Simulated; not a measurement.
System: Mg$_{8}$O$_{8}$F (cell charge −1, with a compensating background) (cell with a defect).

```xyz
17
Lattice="0.0000 4.2260 4.2260 4.2260 0.0000 4.2260 4.2260 4.2260 0.0000" Properties=species:S:1:pos:R:3 pbc="T T T"
Mg    4.2072    4.2116    0.0106
O     2.1133    2.1170    2.1059
Mg    2.1185    2.1233    0.0104
O     4.2145    4.2185    2.1055
Mg    2.1331    4.1985    6.3115
O     4.0853    2.2470    4.3600
Mg    4.2072    2.1236    2.0987
O     6.3392    4.2188    4.2300
Mg    4.1948    2.1366    6.3120
O     2.2427    4.0894    4.3596
Mg    2.1186    4.2118    2.0988
O     4.2147    6.3432    4.2302
Mg    2.1335    2.1375    4.2505
O     4.0850    4.0886    6.2016
Mg    4.1947    4.1990    4.2496
O     6.4687    6.4725    6.2024
F     5.2759    5.2806    7.3937
```

PAW files of the earlier set (soft_1).

These are results of an electronic-structure code, DFT PBE, scalar-relativistic, plane waves, PAW, not measurements.

What can the converged valence pseudo-density and electron localisation function tell about the bonding?

Answer. Mg–F (1.85 Å): ρ is about 0.51 e/Å³ halfway; the ELF peaks at about 0.85 in the valence shell of F, 0.6 Å from its nucleus, and is about 0.30 at the midpoint; a largely ionic contact.
Mg–O (1.96 Å): the density is about 0.46 e/Å³ at the midpoint; the ELF peaks at about 0.80 in the valence shell of O, 0.7 Å from its nucleus, and is about 0.35 at the midpoint; a largely ionic contact.
Mg–O (2.10 Å): the density is about 0.35 e/Å³ at the midpoint; the ELF peaks at about 0.85 in the valence shell of O, 0.6 Å from its nucleus, and is about 0.35 at the midpoint; an ionic contact with no shared pair.
Mg–O (2.14 Å): ρ at the midpoint is about 0.31 e/Å³; the ELF peaks at about 0.85 in the valence shell of O, 0.6 Å from its nucleus, and is about 0.35 at the midpoint; an ionic contact with no shared pair.

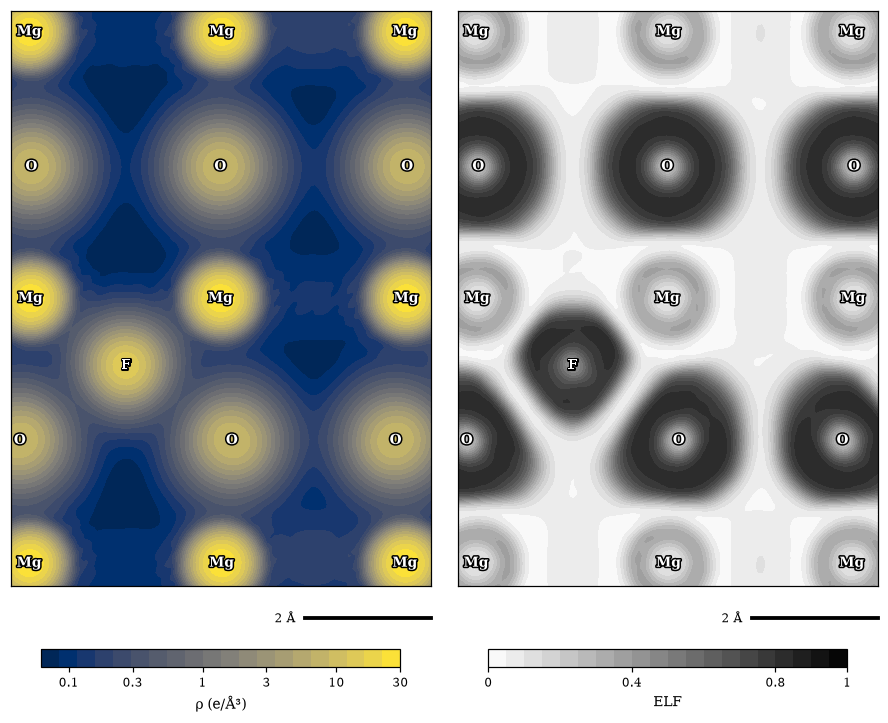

Computed valence pseudo-density and electron localisation function on the (011̄) plane of the calculation cell, in this order. 

In a PAW calculation such maps are meaningful between the atoms, not at the nuclei.

Timing: the PBE relaxation behind this (17 atoms in its input) needed 32 s of wall time on one thread of Arm Neoverse V2, with a peak memory of 0.42 GiB. The command was `dft run input.yaml --threads 1 --pin off --max-ram 3072MiB --backend cpu --events-out ev --progress --plain --runs-dir out`. The host was shared, and the program was a development build.
